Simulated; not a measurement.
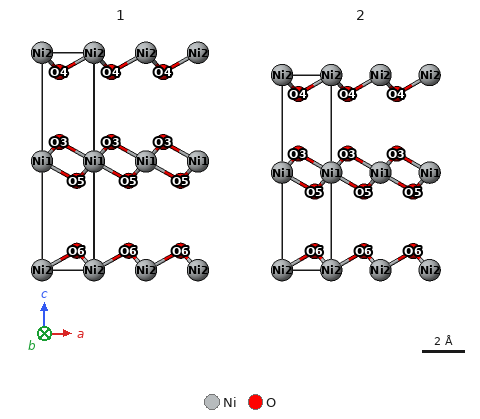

Two geometries of a crystal of NiO2 (set up in P6_3/mmc), drawn at one scale. One is the start of a relaxation, the other its converged end. A ball-and-stick model of the cell of the calculation, repeated 3 × 1 × 1 with one cell outlined, seen along the b axis.

Computed with Kohn-Sham DFT of a periodic cell, LDA, built-in PAW. Set-up: plane-wave cutoff 420 eV; k-point mesh 10 × 10 × 3; occupations fermi-dirac; smearing width 0.05 eV; collinear spin; cell and atoms relaxed; force threshold 0.01 eV/Å; at most 40 steps.

Which of the two is the end point?

Structure 2 is the relaxed one. The run lets cell and atoms move. The energy falls by 128 meV per atom in 14 accepted moves (19 points after the start). Largest force component: 1.4 eV/Å at the start, 0.00012 eV/Å at the end. Pressure: −20.13 GPa at the start and 0.00 GPa at the end. At 5 points the geometry stayed and the basis and grid were re-selected for the new cell (energy shift of 5.9 meV per atom at most each time). The largest moves relative to the cell, 0.078 Å, are those of O3, O4, O5 and O6. O6 goes along +c. Ni stays in place. The drawn cell changes as follows: a = b 2.912 → 2.757 Å (−5.3 %), c 10.555 → 9.471 Å (−10.3 %); the volume changes by −19.6 %. Near-neighbour distances that change, for instance: Ni1–O3 1.926 → 1.840 Å. The space group stays P6_3/mmc (No. 194). The program noted that the starting moments weren't kept.

Limits of the set-up: without a dispersion correction the spacing of layers or molecules that only dispersion holds together is unreliable; only the magnetic order of this start and cell was tried (total moment 0.0 μB per cell).

Timing: a run of the LDA cell relaxation behind this (6 atoms in its input) took 3.1 min on 2 threads of Arm Neoverse N1, with a peak memory of 0.44 GiB. Launch command: `dft run input.yaml --threads 2 --pin off --max-ram 5632MiB --backend cpu --events-out ev --progress --plain --runs-dir out`. The host was shared with other jobs. The program was a development build.
